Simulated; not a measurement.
**TiAl3: a changed input and its effect**

System: TiAl3 (4 atoms in the cell).
Method of run A: DFT PBEsol, scalar-relativistic, plane waves, PAW, PAW set soft_1, no spin polarisation.

The structure derives from a Materials Project entry. Text and figures count atoms from 1; the logs count them from 0 in places.

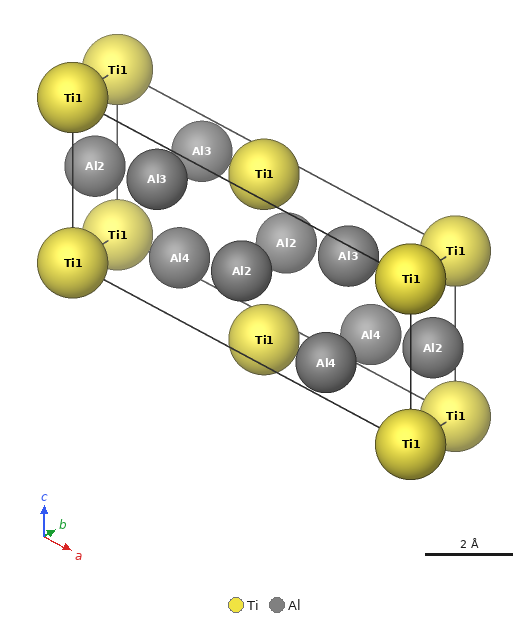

The structure (spheres-only view of the cell 2 times as large as that of the calculation, set on its symmetry axes, seen slightly off an axis; atoms are numbered from 1 in the order of the input). An atom can appear more than once, as a periodic image.

Input, run A:
```yaml
crystal:
  lattice:
    - [-1.9521126602, 1.9521126602, 4.0768512541]
    - [1.9521126602, -1.9521126602, 4.0768512541]
    - [1.9521126602, 1.9521126602, -4.0768512541]
  atoms:
    - { symbol: Ti, position: [0.0, 0.0, 0.0] }
    - { symbol: Al, position: [0.5, 0.5, 0.0] }
    - { symbol: Al, position: [0.75, 0.2203811792, 0.4703811792] }
    - { symbol: Al, position: [0.25, 0.7796188208, 0.5296188208] }
basis:
  ecutwfc: 520.0
kpoints:
  mp_grid: { grid: [14, 14, 14] }
hamiltonian:
  xc: pbesol
  pseudopotentials: { kind: paw, paw: { folder: soft_1 } }
scf:
  occupations: { method: gaussian, width: 0.15 }
output:
  forces: true
  stress: true
  eigenvalues: true
```

Launched with:
```bash
dft run input.yaml --threads 2 --pin off --max-ram 4096MiB --backend cpu --events-out ev --progress --plain --runs-dir out
```

Hardware: 2 threads of Arm Neoverse N1, 98 GiB of memory available, shared host.

Output, shortened to warnings, some set-up lines, iterations and results (run A):
```
Warning: [file] the record states the generating functional pbe (its physics header spells it `PBE`), which answers neither for hamiltonian.xc's functional nor for the pbesol family's — results may be inconsistent (PPs are generated against a specific XC)
Warning: [file] the record states the generating functional pbe (its physics header spells it `PBE`), which answers neither for hamiltonian.xc's functional nor for the pbesol family's — results may be inconsistent (PPs are generated against a specific XC)
Basis set: ecut = 520 eV, 1647 PW (Γ), exchange–correlation on 80×80×80 points (8 copies of the dense FFT grid, shifted against one another)
Symmetry: 4 space group operations
k-points: 744 of 2744
Initial density: superposition of atomic densities (chi_scale 0.1, normalization cell, long waves kept (reshape's long-wave potential 0.00 eV rms))
[...]
SCF iter   1: F=—  HF=-4049.313073 eV  |F-HF|=—  |Δ(HF+E_count)|=         —  Δρ=3.23e-2  dr2=7.42e-1  ethr=3.10e-3  ⟨swp⟩=5.3  Hψ=57775  notcnv=0
SCF iter   2: F=—  HF=-4049.092792 eV  |F-HF|=—  |Δ(HF+E_count)|=   2.20e-1  Δρ=1.97e-2  dr2=3.11e-1  ethr=3.10e-3  ⟨swp⟩=2.0  Hψ=20151  notcnv=0  defer=2
SCF iter   3: F=—  HF=-4048.934333 eV  |F-HF|=—  |Δ(HF+E_count)|=   1.58e-1  Δρ=2.56e-3  dr2=4.89e-3  ethr=1.48e-3  ⟨swp⟩=2.9  Hψ=19065  notcnv=0  defer=3
SCF iter   4: F=—  HF=-4048.932070 eV  |F-HF|=—  |Δ(HF+E_count)|=   2.26e-3  Δρ=5.36e-4  dr2=1.57e-4  ethr=2.33e-5  ⟨swp⟩=2.7  Hψ=17361  notcnv=0  defer=3
SCF iter   5: F=—  HF=-4048.932008 eV  |F-HF|=—  |Δ(HF+E_count)|=   6.13e-5  Δρ=9.90e-5  dr2=9.05e-6  ethr=7.50e-7  ⟨swp⟩=2.1  Hψ=16033  notcnv=0  defer=3
SCF iter   6: F=—  HF=-4048.932010 eV  |F-HF|=—  |Δ(HF+E_count)|=   2.00e-6  Δρ=2.17e-5  dr2=2.22e-7  ethr=4.31e-8  ⟨swp⟩=2.4  Hψ=14476  notcnv=0  defer=6
SCF iter   7: F=-4048.932010 eV  HF=-4048.932010 eV  |F-HF|=7.38e-9  |Δ(HF+E_count)|=   4.47e-8  Δρ=4.47e-6  dr2=1.18e-8  ethr=4.76e-10  ⟨swp⟩=4.6  Hψ=45495  notcnv=0
SCF 1 converged in 7 iterations: F = -4048.932010 eV  dr2 = 1.18e-8
SCF converged after 7 iterations
Free energy (F): -4048.932010 eV
Harris-Foulkes:  -4048.932010 eV  (|F-HF|=7.38e-9)
Internal energy: -4048.907373 eV  (E = F + TS)
E sigma→0 (E₀):  -4048.919692 eV
Entropy (-TS):   -0.024637 eV (-6.159 meV/atom)
Fermi energy:    9.708857 eV
--- Per-component energies (eV) ---
  E_band       = -149.453623
  E_kinetic    = 352.197127
  E_local      = -1239.405232  (includes V_loc(G=0)·N_el)
  E_nonlocal   = 94.034421
  E_hartree    = 531.791970
  E_xc         = -229.250820
  E_vxc        = -235.312428  (∫ρ·V_xc dr)
  E_paw        = -2388.293005  (= ΣΔE_a)
  E_vpaw       = -184.547726  (= ΣTr[D̂ρ^β])
  E_aug_tail   = -0.000023  (compensation charges beyond the density's cutoff)
  E_ewald      = -1170.178612
  E_core_change = 0.196802  (= ΣΔE_core)
  E_smearing   = -0.024637  (= −TS)
  E_closure    = -0.000000  (closes the sum)
  Σ components = -4048.932010   (vs F -4048.932010, Δ=0.00e0)
--- Forces (eV/Å), atoms counted from 1 ---
  atom   1  Ti    -0.00000000     0.00000000     0.00000000
  atom   2  Al     0.00000000     0.00000000    -0.00000000
  atom   3  Al     1.13872145     0.00000000    -0.01426876
  atom   4  Al    -1.13872145     0.00000000     0.01426876
  max |Σ_I F_I| component: 0.00e0 eV/Å
--- Stress (GPa, compression-positive) ---
       -2.437243       0.000000       0.768739
        0.000000      -2.262210      -0.000000
        0.768740      -0.000000       8.604925
  P = ⅓ Tr σ = 1.3018 GPa (13.018 kbar)
```

The input of run B differs as follows (lines with − go, lines with + come):
```diff
-  ecutwfc: 520.0
+  ecutwfc: "33.1 Ry"
+  dispersion: d4
```

Predict how the results change.

The total energies belong to different models, so their difference says nothing on which is more stable or more accurate. The pressure goes from 1.30 to −0.60 GPa. The number of SCF iterations is the same. The plane waves at Γ go from 1647 to 1363.

Output, shortened to warnings, some set-up lines, iterations and results (run B):
```
Warning: [file] the record states the generating functional pbe (its physics header spells it `PBE`), which answers neither for hamiltonian.xc's functional nor for the pbesol family's — results may be inconsistent (PPs are generated against a specific XC)
Warning: [file] the record states the generating functional pbe (its physics header spells it `PBE`), which answers neither for hamiltonian.xc's functional nor for the pbesol family's — results may be inconsistent (PPs are generated against a specific XC)
Basis set: ecut = 450.3484423711014 eV, 1363 PW (Γ), exchange–correlation on 72×72×72 points (8 copies of the dense FFT grid, shifted against one another)
Symmetry: 4 space group operations
k-points: 744 of 2744
Initial density: superposition of atomic densities (chi_scale 0.1, normalization cell, long waves kept (reshape's long-wave potential 0.00 eV rms))
[...]
SCF iter   1: F=—  HF=-4050.083329 eV  |F-HF|=—  |Δ(HF+E_count)|=         —  Δρ=3.23e-2  dr2=7.42e-1  ethr=3.10e-3  ⟨swp⟩=5.2  Hψ=57503  notcnv=0
SCF iter   2: F=—  HF=-4049.862931 eV  |F-HF|=—  |Δ(HF+E_count)|=   2.20e-1  Δρ=1.97e-2  dr2=3.11e-1  ethr=3.10e-3  ⟨swp⟩=2.0  Hψ=20145  notcnv=0  defer=2
SCF iter   3: F=—  HF=-4049.704395 eV  |F-HF|=—  |Δ(HF+E_count)|=   1.59e-1  Δρ=2.56e-3  dr2=4.88e-3  ethr=1.48e-3  ⟨swp⟩=2.9  Hψ=19067  notcnv=0  defer=3
SCF iter   4: F=—  HF=-4049.702129 eV  |F-HF|=—  |Δ(HF+E_count)|=   2.27e-3  Δρ=5.34e-4  dr2=1.57e-4  ethr=2.32e-5  ⟨swp⟩=2.7  Hψ=17054  notcnv=0  defer=3
SCF iter   5: F=—  HF=-4049.702067 eV  |F-HF|=—  |Δ(HF+E_count)|=   6.16e-5  Δρ=9.75e-5  dr2=8.78e-6  ethr=7.47e-7  ⟨swp⟩=2.0  Hψ=16032  notcnv=0  defer=3
SCF iter   6: F=—  HF=-4049.702065 eV  |F-HF|=—  |Δ(HF+E_count)|=   1.70e-6  Δρ=2.15e-5  dr2=2.15e-7  ethr=4.18e-8  ⟨swp⟩=2.4  Hψ=14483  notcnv=0  defer=6
SCF iter   7: F=-4049.702065 eV  HF=-4049.702065 eV  |F-HF|=6.79e-9  |Δ(HF+E_count)|=   4.48e-8  Δρ=4.34e-6  dr2=1.11e-8  ethr=4.76e-10  ⟨swp⟩=4.5  Hψ=44077  notcnv=0
SCF 1 converged in 7 iterations: F = -4049.702065 eV  dr2 = 1.11e-8
SCF converged after 7 iterations
Free energy (F): -4049.702065 eV
Harris-Foulkes:  -4049.702065 eV  (|F-HF|=6.79e-9)
Internal energy: -4049.677428 eV  (E = F + TS)
E sigma→0 (E₀):  -4049.689747 eV
Entropy (-TS):   -0.024638 eV (-6.159 meV/atom)
Fermi energy:    9.708961 eV
--- Per-component energies (eV) ---
  E_band       = -149.450795
  E_kinetic    = 352.194960
  E_local      = -1239.385497  (includes V_loc(G=0)·N_el)
  E_nonlocal   = 94.017809
  E_hartree    = 531.777095
  E_xc         = -229.251817
  E_vxc        = -235.313971  (∫ρ·V_xc dr)
  E_paw        = -2388.276931  (= ΣΔE_a)
  E_vpaw       = -184.514698  (= ΣTr[D̂ρ^β])
  E_aug_tail   = -0.000062  (compensation charges beyond the density's cutoff)
  E_ewald      = -1170.178612
  E_disp       = -0.771174  (pairwise vdW)
  E_core_change = 0.196802  (= ΣΔE_core)
  E_smearing   = -0.024638  (= −TS)
  E_closure    = 0.000000  (closes the sum)
  Σ components = -4049.702065   (vs F -4049.702065, Δ=0.00e0)
--- Forces (eV/Å), atoms counted from 1 ---
  atom   1  Ti    -0.00000000     0.00000000     0.00000000
  atom   2  Al     0.00000000     0.00000000    -0.00000000
  atom   3  Al     1.13843326     0.00000000    -0.01425912
  atom   4  Al    -1.13843326     0.00000000     0.01425912
  max |Σ_I F_I| component: 0.00e0 eV/Å
--- Stress (GPa, compression-positive) ---
       -4.336212       0.000000       0.769815
        0.000000      -4.162120      -0.000000
        0.769816      -0.000000       6.697824
  P = ⅓ Tr σ = -0.6002 GPa (-6.002 kbar)
```

The two runs side by side:

```tsv
quantity	run A	run B
outcome	converged	converged
free energy per atom (eV)	−1012.2330	−1012.4255
energy per atom, smearing taken to zero (eV)	−1012.2299	−1012.4224
gap on the mesh (eV)	0.00	0.00
pressure (GPa)	1.30	−0.60
largest force (eV/Å)	1.139	1.139
SCF iterations	7	7
irreducible k-points	744	744
plane waves at Γ	1647	1363
wall time (shared host)	51 s	44 s
```

For both runs: Warnings: the PAW datasets were made with another functional.
